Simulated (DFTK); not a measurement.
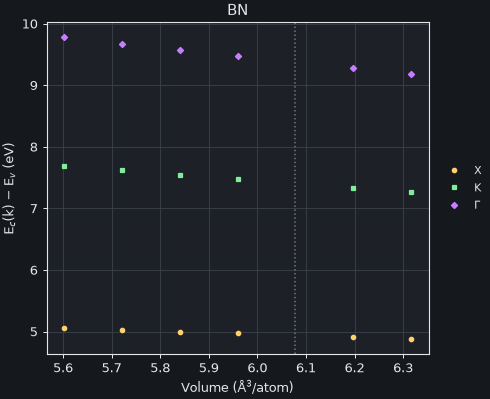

Lowest conduction level at each named k point, counted from the valence-band top at Γ. One run is left out (dotted line).

System: zincblende BN, space group F-43m (No. 216), 2 atoms in the primitive cell. The cell is scaled uniformly. Level of theory: r2SCAN, SG15 1.2 (PBE), no spin polarisation, no spin-orbit coupling, 8×8×8 k mesh, 1225 eV cutoff, Fermi-Dirac smearing of 0.05 eV; code DFTK 0.8.2.

| volume | X (eV) | K (eV) | Γ (eV) |
| --- | --- | --- | --- |
| 5.60 Å³/atom | 5.06 | 7.69 | 9.78 |
| 5.72 Å³/atom | 5.03 | 7.62 | 9.67 |
| 5.84 Å³/atom | 5.00 | 7.55 | 9.57 |
| 5.96 Å³/atom | 4.97 | 7.48 | 9.47 |
| 6.20 Å³/atom | 4.91 | 7.33 | 9.28 |
| 6.32 Å³/atom | 4.88 | 7.27 | 9.19 |

Fill in the row for 6.08 Å³/atom.

Fits through the other points against the logarithm of the volume give 4.94 eV at X, 7.40 eV at K and 9.37 eV at Γ (straight lines). The run itself gives 4.94, 7.40 and 9.37 eV, within 0.01 eV of the estimates.

The potentials were made for another functional. LDA, GGA and most meta-GGA functionals understate gaps. The usual form of BN is layered hexagonal. The lowest empty level at Γ is threefold here, not the s-like one.

Run times: 7 timed runs behind this (r2SCAN single point; inputs of 2 atoms) took 42 to 63 s of wall time each (median 47 s), on one thread of AMD EPYC 7R43 (Zen 3). Launch command: `julia --threads=1 run.jl`. The hosts were shared with other jobs, which can slow a run.
